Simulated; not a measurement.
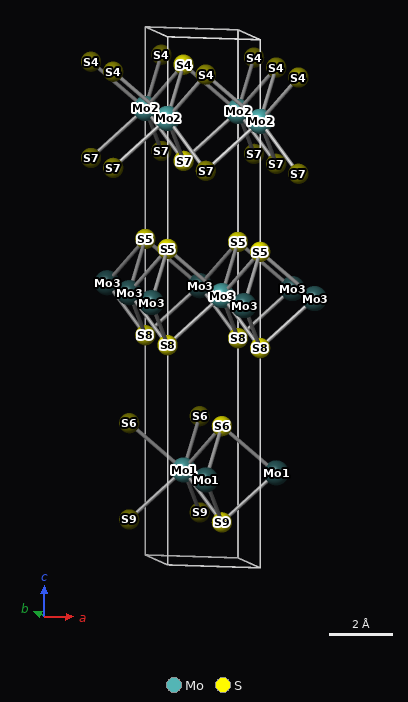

The structure as given in the input (ball-and-stick view of the cell of the calculation, set on other vectors, seen slightly off an axis; neighbours outside the cell are drawn fainter; atoms are numbered from 1 in the order of the input). An atom can appear more than once, as a periodic image.

**MoS$_{2}$: a failed or faulty run and its cure**

System: MoS$_{2}$ (P3m1, 9 atoms in the cell).
Method of run 1: DFT, PBEsol, dispersion d3bj, plane waves, PAW, PAW set soft_1, Ueff = 4 eV on S f.

The structure derives from an entry of the Crystallography Open Database. Text and figures count atoms from 1; the logs count them from 0 in places.

The input, run 1:
```yaml
crystal:
  lattice:
    - [-3.1157188068, 0.0, 0.0]
    - [-1.5578594034, -2.6982916378, 0.0]
    - [0.0, 0.0, 17.107072316]
  atoms:
    - { symbol: Mo, position: [0.6666666667, 0.6666666667, 0.169158669] }
    - { symbol: Mo, position: [1.0, 0.0, 0.8455678949] }
    - { symbol: Mo, position: [0.3333333333, 0.3333333333, 0.507363282] }
    - { symbol: S, position: [0.6666666667, 0.6666666667, 0.9366428816] }
    - { symbol: S, position: [1.0, 0.0, 0.5984382686] }
    - { symbol: S, position: [0.3333333333, 0.3333333333, 0.2602336556] }
    - { symbol: S, position: [0.6666666667, 0.6666666667, 0.7543407311] }
    - { symbol: S, position: [1.0, 0.0, 0.4161361182] }
    - { symbol: S, position: [0.3333333333, 0.3333333333, 0.0779315052] }
basis:
  ecutwfc: 420
kpoints:
  mp_grid: { grid: [12, 12, 2] }
hamiltonian:
  xc: pbesol
  pseudopotentials: { kind: paw, paw: { folder: soft_1 } }
  dispersion: d3bj
  hubbard: { sites: [{ species: S, l: f, u_eff: 4.0 }] }
scf:
  occupations: { method: gaussian, width: 0.05 }
  max_iter: 80
output:
  forces: true
  eigenvalues: true
  stress: true
```

Launched with:
```bash
dft run input.yaml --threads 2 --pin off --max-ram 4096MiB --backend cpu --events-out ev --progress --plain --runs-dir out
```

Hardware: 2 threads of Arm Neoverse N1, 98 GiB of memory available, shared host.

Output (run 1):
```
Error: inconsistent input (hamiltonian.hubbard.sites[].l, hamiltonian.hubbard.sites[].shell): the file of S doesn't list 4f, and it can't be added: PBE doesn't bind the shell 4f of the free atom, whose level lies at +1.13 eV. Type an atom or ion with it (hamiltonian.pseudopotentials.projection_atoms), take another file or name another shell
```

Question: Diagnose this run and give a change of the input that cures it.

Answer: A setting was made wrong on purpose: a U on a shell that isn't there (`hamiltonian.hubbard`). The program refused the input: “inconsistent input (hamiltonian.hubbard.sites[].l, hamiltonian.hubbard.sites[].shell): the file of S doesn't list 4f, and it can't be added: PBE doesn't bind the shell 4f of the free atom, whose level lies at +1.13 eV …”

A run of the same system that converges differs from this input as follows (lines with − go, lines with + come):
```diff
-  hubbard: { sites: [{ species: S, l: f, u_eff: 4.0 }] }
-  max_iter: 80
+  write_density: true
+  write_potential: true
+  elf: true
+  volumetric_format: npy
```

Output, shortened to warnings, some set-up lines, iterations and results (run 2):
```
Warning: [file] the record states the generating functional pbe (its physics header spells it `PBE`), which answers neither for hamiltonian.xc's functional nor for the pbesol family's — results may be inconsistent (PPs are generated against a specific XC)
Warning: [file] the record states the generating functional pbe (its physics header spells it `PBE`), which answers neither for hamiltonian.xc's functional nor for the pbesol family's — results may be inconsistent (PPs are generated against a specific XC)
Basis set: ecut = 420 eV, 2817 PW (Γ), exchange–correlation on 48×48×240 points (8 copies of the dense FFT grid, shifted against one another)
Symmetry: 6 space group operations
k-points: 38 of 288 (time reversal used)
Initial density: superposition of atomic densities (chi_scale 0.1, normalization cell, long waves kept (reshape's long-wave potential 0.05 eV rms))
[...]
SCF iter   1: F=—  HF=-20016.441070 eV  |F-HF|=—  |Δ(HF+E_count)|=         —  Δρ=6.20e-2  dr2=6.97e0  ethr=3.10e-3  ⟨swp⟩=10.3  Hψ=9114  notcnv=0
SCF iter   2: F=—  HF=-20014.667620 eV  |F-HF|=—  |Δ(HF+E_count)|=    1.77e0  Δρ=3.22e-2  dr2=1.89e0  ethr=3.10e-3  ⟨swp⟩=2.4  Hψ=3203  notcnv=0  defer=107
SCF iter   3: F=—  HF=-20014.067388 eV  |F-HF|=—  |Δ(HF+E_count)|=   6.00e-1  Δρ=5.17e-3  dr2=4.49e-2  ethr=2.42e-3  ⟨swp⟩=2.9  Hψ=3056  notcnv=0  defer=107
SCF iter   4: F=—  HF=-20014.061482 eV  |F-HF|=—  |Δ(HF+E_count)|=   5.91e-3  Δρ=1.20e-3  dr2=3.34e-3  ethr=5.76e-5  ⟨swp⟩=2.1  Hψ=2917  notcnv=0  defer=107
SCF iter   5: F=—  HF=-20014.062031 eV  |F-HF|=—  |Δ(HF+E_count)|=   5.49e-4  Δρ=3.99e-4  dr2=2.30e-4  ethr=4.28e-6  ⟨swp⟩=2.3  Hψ=3082  notcnv=0  defer=107
SCF iter   6: F=—  HF=-20014.062063 eV  |F-HF|=—  |Δ(HF+E_count)|=   3.26e-5  Δρ=5.10e-5  dr2=4.71e-6  ethr=2.94e-7  ⟨swp⟩=2.4  Hψ=3205  notcnv=0  defer=107
SCF iter   7: F=—  HF=-20014.061939 eV  |F-HF|=—  |Δ(HF+E_count)|=   1.24e-4  Δρ=1.57e-5  dr2=4.54e-7  ethr=6.04e-9  ⟨swp⟩=2.1  Hψ=2848  notcnv=0  defer=107
SCF iter   8: F=-20014.061940 eV  HF=-20014.061940 eV  |F-HF|=3.37e-9  |Δ(HF+E_count)|=   2.74e-7  Δρ=3.32e-6  dr2=1.30e-8  ethr=1.28e-10  ⟨swp⟩=18.4  Hψ=15276  notcnv=0
SCF 1 converged in 8 iterations: F = -20014.061940 eV  dr2 = 1.30e-8
SCF converged after 8 iterations
Free energy (F): -20014.061940 eV
Harris-Foulkes:  -20014.061940 eV  (|F-HF|=3.37e-9)
Internal energy: -20014.061940 eV  (E = F + TS)
E sigma→0 (E₀):  -20014.061940 eV
Fermi energy:    13.359776 eV
--- Per-component energies (eV) ---
  E_band       = -333.235086
  E_kinetic    = 1912.806059
  E_local      = -5008.241295  (includes V_loc(G=0)·N_el)
  E_nonlocal   = 658.362674
  E_hartree    = 1902.724223
  E_xc         = -1059.818871
  E_vxc        = -1161.375848  (∫ρ·V_xc dr)
  E_paw        = -13016.429195  (= ΣΔE_a)
  E_vpaw       = -540.238152  (= ΣTr[D̂ρ^β])
  E_aug_tail   = 0.000122  (compensation charges beyond the density's cutoff)
  E_ewald      = -5400.753220
  E_disp       = -3.712032  (pairwise vdW)
  E_core_change = 0.999596  (= ΣΔE_core)
  E_smearing   = -0.000000  (= −TS)
  E_closure    = 0.000000  (closes the sum)
  Σ components = -20014.061940   (vs F -20014.061940, Δ=0.00e0)
--- Forces (eV/Å), atoms counted from 1 ---
  atom   1  Mo    -0.00000000     0.00000000     0.08883698
  atom   2  Mo     0.00000000     0.00000000    -0.03209543
  atom   3  Mo     0.00000000     0.00000000    -0.00584731
  atom   4  S      0.00000000     0.00000000    -0.27610602
  atom   5  S      0.00000000     0.00000000     0.00395150
  atom   6  S     -0.00000000     0.00000000    -0.01100591
  atom   7  S      0.00000000     0.00000000    -0.00252212
  atom   8  S      0.00000000     0.00000000     0.00209951
  atom   9  S      0.00000000     0.00000000     0.23270441
  max |Σ_I F_I| component: 1.56e-5 eV/Å
--- Stress (GPa, compression-positive) ---
        0.211962       0.000000       0.000000
        0.000000       0.211962      -0.000000
        0.000000      -0.000000       0.992788
  P = ⅓ Tr σ = 0.4722 GPa (4.722 kbar)
```

The two runs side by side:

```csv
quantity,run 1,run 2
outcome,refused,converged
free energy per atom (eV),–,−2223.7847
gap on the mesh (eV),–,0.39
pressure (GPa),–,0.47
volume per atom (Å³),–,15.98
largest force (eV/Å),–,0.276
SCF iterations,–,8
irreducible k-points,–,38
plane waves at Γ,–,2817
```

Notes on run 2: The program warns: the PAW datasets were made with another functional.
